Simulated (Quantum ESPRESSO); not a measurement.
# KCl (Pm-3m) in Quantum ESPRESSO: notebook

One crystal, KCl, is run at these levels: LDA; tasks: single point, equation of state.

Everything below comes from runs of Quantum ESPRESSO 7.5. Logs are shortened: lines on timing, memory, paths and dates and some standing lists are left out, and cuts for length are marked.

### 1 The crystal as given

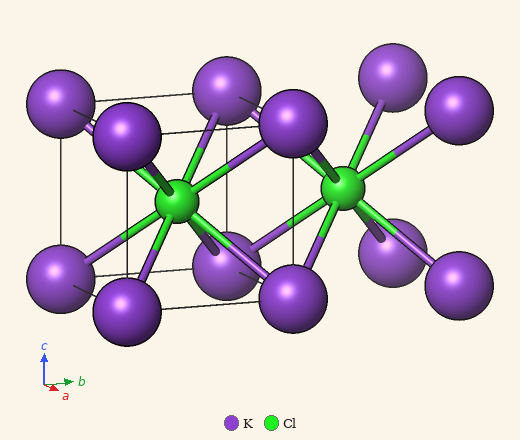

The structure, seen slightly off an axis (potassium purple, chlorine green).

Measurements of this composition are mostly on another form, of space group No. 225.

### 2 Single point, LDA, 26.60 Å³/atom

Contents of pw.in:

```
&CONTROL
  calculation = 'scf'
  prefix = 'pwscf'
  outdir = './tmp'
  pseudo_dir = './pseudo'
  tstress = .true.
  disk_io = 'nowf'
/
&SYSTEM
  ibrav = 0
  nat = 2
  ntyp = 2
  ecutwfc = 45
  ecutrho = 360
  nbnd = 14
  occupations = 'smearing'
  smearing = 'fd'
  degauss = 0.00367493
/
&ELECTRONS
  conv_thr = 4d-10
  electron_maxstep = 120
  mixing_beta = 0.5
/
ATOMIC_SPECIES
K     39.0983 k_lda_v1.4.uspp.F.UPF
Cl    35.4500 cl_lda_v1.4.uspp.F.UPF
CELL_PARAMETERS angstrom
   3.7608230702    0.0000000000    0.0000000000
   0.0000000000    3.7608230702    0.0000000000
   0.0000000000    0.0000000000    3.7608230702
ATOMIC_POSITIONS crystal
K      0.0000000000    0.0000000000    0.0000000000
Cl     0.5000000000    0.5000000000    0.5000000000
K_POINTS automatic
7 7 7 0 0 0
```

Potentials or basis: GBRV 1.5 LDA.

The run is started by

```console
$ OMP_NUM_THREADS=1 mpirun -n 2 pw.x -nk 2 -in pw.in > pw.out
```

pw.out:

```text
This program is part of the open-source Quantum ESPRESSO suite
     for quantum simulation of materials; please cite
         "P. Giannozzi et al., J. Phys.:Condens. Matter 21 395502 (2009);
         "P. Giannozzi et al., J. Phys.:Condens. Matter 29 465901 (2017);
         "P. Giannozzi et al., J. Chem. Phys. 152 154105 (2020);
     in publications or presentations arising from this work. More details at

     Message from routine setup:
     using ibrav=0 with symmetry is DISCOURAGED, use correct ibrav instead

     K-points division:     npool     =       2
     Subspace diagonalization in iterative solution of the eigenvalue problem:
     a serial algorithm will be used

     G-vector sticks info
     --------------------
     sticks:   dense  smooth     PW     G-vecs:    dense   smooth      PW
     Sum        1449     725    221                41395    14771    2469

     Using Slab Decomposition

     bravais-lattice index     =            0
     lattice parameter (alat)  =       7.1069  a.u.
     unit-cell volume          =     358.9594 (a.u.)^3
     number of atoms/cell      =            2
     number of atomic types    =            2
     number of electrons       =        16.00
     number of Kohn-Sham states=           14
     kinetic-energy cutoff     =      45.0000  Ry
     charge density cutoff     =     360.0000  Ry
     scf convergence threshold =      4.0E-10
     mixing beta               =       0.5000
     number of iterations used =            8  plain     mixing
     Exchange-correlation=  SLA  PZ   NOGX NOGC
                           (   1   1   0   0   0   0   0)

     celldm(1)=   7.106926  celldm(2)=   0.000000  celldm(3)=   0.000000
     celldm(4)=   0.000000  celldm(5)=   0.000000  celldm(6)=   0.000000

     crystal axes: (cart. coord. in units of alat)
               a(1) = (   1.000000   0.000000   0.000000 )
               a(2) = (   0.000000   1.000000   0.000000 )
               a(3) = (   0.000000   0.000000   1.000000 )

     reciprocal axes: (cart. coord. in units 2 pi/alat)
               b(1) = (  1.000000  0.000000  0.000000 )
               b(2) = (  0.000000  1.000000  0.000000 )
               b(3) = (  0.000000  0.000000  1.000000 )

     PseudoPot. # 1 for K  read from file:
     k_lda_v1.4.uspp.F.UPF
     Pseudo is Ultrasoft + core correction, Zval =  9.0
     Generated by new atomic code, or converted to UPF format
     Using radial grid of  841 points,  6 beta functions with:
                l(1) =   0
                l(2) =   0
                l(3) =   1
                l(4) =   1
                l(5) =   2
                l(6) =   2
     Q(r) pseudized with  6 coefficients,  rinner =    1.500   1.500   1.500
                                                       1.500   1.500

     PseudoPot. # 2 for Cl read from file:
     cl_lda_v1.4.uspp.F.UPF
     Pseudo is Ultrasoft + core correction, Zval =  7.0
     Generated by new atomic code, or converted to UPF format
     Using radial grid of  909 points,  6 beta functions with:
                l(1) =   0
                l(2) =   0
                l(3) =   1
                l(4) =   1
                l(5) =   2
                l(6) =   2
     Q(r) pseudized with  8 coefficients,  rinner =    1.300   1.300   1.300
                                                       1.300   1.300

     atomic species   valence    mass     pseudopotential
     K                 9.00    39.09830     K ( 1.00)
     Cl                7.00    35.45000     Cl( 1.00)

     48 Sym. Ops., with inversion, found

   Cartesian axes

     site n.     atom                  positions (alat units)
         1        K      tau(   1) = (   0.0000000   0.0000000   0.0000000  )
         2        Cl     tau(   2) = (   0.5000000   0.5000000   0.5000000  )

     number of k points=    20  Fermi-Dirac smearing, width (Ry)=  0.0037
                       cart. coord. in units 2pi/alat
        k(    1) = (   0.0000000   0.0000000   0.0000000), wk =   0.0058309
        k(    2) = (   0.0000000   0.0000000   0.1428571), wk =   0.0349854
        k(    3) = (   0.0000000   0.0000000   0.2857143), wk =   0.0349854
        k(    4) = (   0.0000000   0.0000000   0.4285714), wk =   0.0349854
        k(    5) = (   0.0000000   0.1428571   0.1428571), wk =   0.0699708
        k(    6) = (   0.0000000   0.1428571   0.2857143), wk =   0.1399417
[... 12 lines left out ...]
        k(   19) = (   0.2857143   0.4285714   0.4285714), wk =   0.1399417
        k(   20) = (   0.4285714   0.4285714   0.4285714), wk =   0.0466472

     Dense  grid:    41395 G-vectors     FFT dimensions: (  45,  45,  45)

     Smooth grid:    14771 G-vectors     FFT dimensions: (  32,  32,  32)

     Initial potential from superposition of free atoms

     starting charge      15.4972, renormalised to      16.0000

     negative rho (up, down):  1.557E-02 0.000E+00
     Starting wfcs are   12 randomized atomic wfcs +    2 random wfcs

     Self-consistent Calculation

     iteration #  1     ecut=    45.00 Ry     beta= 0.50
     Davidson diagonalization with overlap
     ethr =  1.00E-02,  avg # of iterations =  9.6

     Threshold (ethr) on eigenvalues was too large:
     Diagonalizing with lowered threshold

     Davidson diagonalization with overlap
     ethr =  6.46E-04,  avg # of iterations =  3.4

     negative rho (up, down):  1.520E-02 0.000E+00

     total energy              =     -90.51792838 Ry
     estimated scf accuracy    <       0.10096972 Ry

     iteration #  2     ecut=    45.00 Ry     beta= 0.50
     Davidson diagonalization with overlap
     ethr =  6.31E-04,  avg # of iterations =  4.2
[... 10 lines left out ...]
     negative rho (up, down):  1.451E-02 0.000E+00

     total energy              =     -90.53627076 Ry
     estimated scf accuracy    <       0.00076122 Ry

     iteration #  4     ecut=    45.00 Ry     beta= 0.50
     Davidson diagonalization with overlap
     c_bands:  1 eigenvalues not converged
     ethr =  4.76E-06,  avg # of iterations =  6.0

     negative rho (up, down):  1.445E-02 0.000E+00

     total energy              =     -90.53632367 Ry
     estimated scf accuracy    <       0.00006604 Ry

     iteration #  5     ecut=    45.00 Ry     beta= 0.50
     Davidson diagonalization with overlap
     ethr =  4.13E-07,  avg # of iterations =  2.9
[... 33 lines left out ...]
     iteration #  9     ecut=    45.00 Ry     beta= 0.50
     Davidson diagonalization with overlap
     ethr =  6.63E-12,  avg # of iterations =  3.5

     negative rho (up, down):  1.445E-02 0.000E+00

     End of self-consistent calculation

          k = 0.0000 0.0000 0.0000 (  1839 PWs)   bands (ev):

   -25.1966 -10.2021  -8.7593  -8.7593  -8.7593   2.2027   2.2027   2.2027
     7.0475   8.6048   8.6048  13.0186  13.0186  13.0186

          k = 0.0000 0.0000 0.1429 (  1823 PWs)   bands (ev):

   -25.1915 -10.2369  -8.7514  -8.7514  -8.7349   1.7674   2.1977   2.1977
     7.5524   8.7808   9.0657  12.9381  12.9381  13.1223
[... 83 lines left out ...]
   -25.1327  -9.8253  -8.9918  -8.9643  -8.8703   1.0196   1.0265   1.4272
     9.7486  10.8449  10.9835  11.4635  12.6284  12.7176

          k = 0.4286 0.4286 0.4286 (  1832 PWs)   bands (ev):

   -25.1247  -9.7456  -8.9670  -8.9670  -8.9670   0.9644   0.9644   1.0115
    10.6200  10.9353  10.9353  12.2477  12.3725  12.3725

     the Fermi energy is     4.0108 ev

!    total energy              =     -90.53633410 Ry
     estimated scf accuracy    <          7.4E-11 Ry
     smearing contrib. (-TS)   =      -0.00000000 Ry
     internal energy E=F+TS    =     -90.53633410 Ry

     The total energy is F=E-TS. E is the sum of the following terms:
     one-electron contribution =     -22.87843248 Ry
     hartree contribution      =      16.81319846 Ry
     xc contribution           =     -18.35353664 Ry
     ewald contribution        =     -66.11756343 Ry

     convergence has been achieved in   9 iterations

     Computing stress (Cartesian axis) and pressure

     negative rho (up, down):  1.445E-02 0.000E+00
          total   stress  (Ry/bohr**3)                   (kbar)     P=      -25.17
  -0.00017109   0.00000000   0.00000000          -25.17        0.00        0.00
   0.00000000  -0.00017109   0.00000000            0.00      -25.17        0.00
   0.00000000   0.00000000  -0.00017109            0.00        0.00      -25.17

=------------------------------------------------------------------------------=
   JOB DONE.
=------------------------------------------------------------------------------=
```

Wall time 11 s (2 MPI ranks of Intel Xeon Platinum 8259CL at 2.50GHz (Skylake/Cascade Lake), shared host); peak memory 0.26 GiB.

Results:

| Item | Value |
| --- | --- |
| Free energy | -1231.8096 eV |
| Pressure | -2.5 GPa |
| Band gap on the k mesh | 4.65 eV, indirect (least direct gap 4.84 eV) |

Caveat: an odd mesh through Γ misses points on the zone boundary, where band edges often lie.

### 3 Single point, LDA, 27.16 Å³/atom

pw.in, as its differences from that of step 2:

```diff
@@ -28,5 +28,5 @@
 CELL_PARAMETERS angstrom
-   3.7608230702    0.0000000000    0.0000000000
-   0.0000000000    3.7608230702    0.0000000000
-   0.0000000000    0.0000000000    3.7608230702
+   3.7873086124    0.0000000000    0.0000000000
+   0.0000000000    3.7873086124    0.0000000000
+   0.0000000000    0.0000000000    3.7873086124
 ATOMIC_POSITIONS crystal
```

Potentials or basis: GBRV 1.5 LDA.

The run is started by

```console
$ OMP_NUM_THREADS=1 mpirun -n 2 pw.x -nk 2 -in pw.in > pw.out
```

Wall time 10 s (2 MPI ranks of Intel Xeon Platinum 8259CL at 2.50GHz (Skylake/Cascade Lake), shared host); peak memory 0.26 GiB.

The run converged. Its results:

| Quantity | Value |
| --- | --- |
| Free energy | -1231.7922 eV |
| Pressure | -2.8 GPa |
| Band gap on the k mesh | 4.55 eV, indirect (least direct gap 4.75 eV) |

Caveat: an odd mesh through Γ misses points on the zone boundary, where band edges often lie.

### 4 Single point, LDA, 27.73 Å³/atom

pw.in, as its differences from that of step 3:

```diff
@@ -28,5 +28,5 @@
 CELL_PARAMETERS angstrom
-   3.7873086124    0.0000000000    0.0000000000
-   0.0000000000    3.7873086124    0.0000000000
-   0.0000000000    0.0000000000    3.7873086124
+   3.8134288075    0.0000000000    0.0000000000
+   0.0000000000    3.8134288075    0.0000000000
+   0.0000000000    0.0000000000    3.8134288075
 ATOMIC_POSITIONS crystal
```

The run is started by

```console
$ OMP_NUM_THREADS=1 mpirun -n 2 pw.x -nk 2 -in pw.in > pw.out
```

Run time: 11 s. Hardware: 2 MPI ranks of Intel Xeon Platinum 8259CL at 2.50GHz (Skylake/Cascade Lake), shared host; peak memory 0.26 GiB.

Results (log left out):

| Item | Value |
| --- | --- |
| Free energy | -1231.7726 eV |
| Pressure | -3.1 GPa |
| Band gap on the k mesh | 4.47 eV, indirect (least direct gap 4.66 eV) |

Caveat: an odd mesh through Γ misses points on the zone boundary, where band edges often lie.

### 5 Single point, LDA, 28.29 Å³/atom

pw.in, as its differences from that of step 4:

```diff
@@ -28,5 +28,5 @@
 CELL_PARAMETERS angstrom
-   3.8134288075    0.0000000000    0.0000000000
-   0.0000000000    3.8134288075    0.0000000000
-   0.0000000000    0.0000000000    3.8134288075
+   3.8391960000    0.0000000000    0.0000000000
+   0.0000000000    3.8391960000    0.0000000000
+   0.0000000000    0.0000000000    3.8391960000
 ATOMIC_POSITIONS crystal
```

The run is started by

```console
$ OMP_NUM_THREADS=1 mpirun -n 2 pw.x -nk 2 -in pw.in > pw.out
```

It took 11 s on 2 MPI ranks of Intel Xeon Platinum 8259CL at 2.50GHz (Skylake/Cascade Lake), shared host; peak memory 0.28 GiB.

Results (log left out):

* Free energy: -1231.7512 eV
* Pressure: -3.4 GPa
* Band gap on the k mesh: 4.38 eV, indirect (least direct gap 4.57 eV)

Caveat: an odd mesh through Γ misses points on the zone boundary, where band edges often lie.

### 6 Single point, LDA, 28.86 Å³/atom

pw.in, as its differences from that of step 5:

```diff
@@ -28,5 +28,5 @@
 CELL_PARAMETERS angstrom
-   3.8391960000    0.0000000000    0.0000000000
-   0.0000000000    3.8391960000    0.0000000000
-   0.0000000000    0.0000000000    3.8391960000
+   3.8646218801    0.0000000000    0.0000000000
+   0.0000000000    3.8646218801    0.0000000000
+   0.0000000000    0.0000000000    3.8646218801
 ATOMIC_POSITIONS crystal
```

Potentials or basis: GBRV 1.5 LDA.

The run is started by

```console
$ OMP_NUM_THREADS=1 mpirun -n 2 pw.x -nk 2 -in pw.in > pw.out
```

Run time: 12 s. Hardware: 2 MPI ranks of Intel Xeon Platinum 8259CL at 2.50GHz (Skylake/Cascade Lake), shared host; peak memory 0.28 GiB.

It converged, with:

| Property | Result |
| --- | --- |
| Free energy | -1231.7280 eV |
| Pressure | -3.6 GPa |
| Band gap on the k mesh | 4.30 eV, indirect (least direct gap 4.49 eV) |

Caveat: an odd mesh through Γ misses points on the zone boundary, where band edges often lie.

### 7 Single point, LDA, 29.43 Å³/atom

pw.in, as its differences from that of step 6:

```diff
@@ -28,5 +28,5 @@
 CELL_PARAMETERS angstrom
-   3.8646218801    0.0000000000    0.0000000000
-   0.0000000000    3.8646218801    0.0000000000
-   0.0000000000    0.0000000000    3.8646218801
+   3.8897175305    0.0000000000    0.0000000000
+   0.0000000000    3.8897175305    0.0000000000
+   0.0000000000    0.0000000000    3.8897175305
 ATOMIC_POSITIONS crystal
```

The run is started by

```console
$ OMP_NUM_THREADS=1 mpirun -n 2 pw.x -nk 2 -in pw.in > pw.out
```

Wall time 12 s (2 MPI ranks of Intel Xeon Platinum 8259CL at 2.50GHz (Skylake/Cascade Lake), shared host); peak memory 0.28 GiB.

It converged, with:

| Property | Result |
| --- | --- |
| Free energy | -1231.7035 eV |
| Pressure | -3.8 GPa |
| Band gap on the k mesh | 4.23 eV, indirect (least direct gap 4.41 eV) |

Caveat: an odd mesh through Γ misses points on the zone boundary, where band edges often lie.

### 8 Single point, LDA, 29.99 Å³/atom

pw.in, as its differences from that of step 7:

```diff
@@ -28,5 +28,5 @@
 CELL_PARAMETERS angstrom
-   3.8897175305    0.0000000000    0.0000000000
-   0.0000000000    3.8897175305    0.0000000000
-   0.0000000000    0.0000000000    3.8897175305
+   3.9144934694    0.0000000000    0.0000000000
+   0.0000000000    3.9144934694    0.0000000000
+   0.0000000000    0.0000000000    3.9144934694
 ATOMIC_POSITIONS crystal
```

The run is started by

```console
$ OMP_NUM_THREADS=1 mpirun -n 2 pw.x -nk 2 -in pw.in > pw.out
```

Run time: 12 s. Hardware: 2 MPI ranks of Intel Xeon Platinum 8259CL at 2.50GHz (Skylake/Cascade Lake), shared host; peak memory 0.28 GiB.

The run converged. Its results:

- Free energy: -1231.6777 eV
- Pressure: -3.9 GPa
- Band gap on the k mesh: 4.16 eV, indirect (least direct gap 4.34 eV)

Caveat: an odd mesh through Γ misses points on the zone boundary, where band edges often lie.

### 9 Equation of state, LDA

Potentials or basis: GBRV 1.5 LDA.

No new run: the results of the series are fitted here.

What came out:

```yaml
Equilibrium_volume: "24.05 Å³/atom (rough: see the caveat)"
Bulk_modulus: 29 GPa (rough)
```

Energy against volume, from the lowest point:
```tsv
volume (Å³/atom)	energy (meV/atom)
26.596	0.00
27.162	8.69
27.728	18.47
28.294	29.19
28.860	40.78
29.426	53.06
29.991	65.92
```

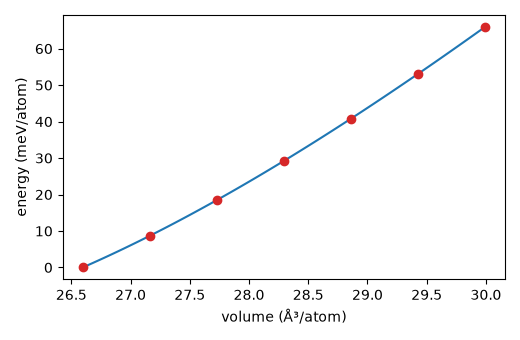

Energy against volume with the fitted curve.

Caveat: the minimum lies outside the volumes run.
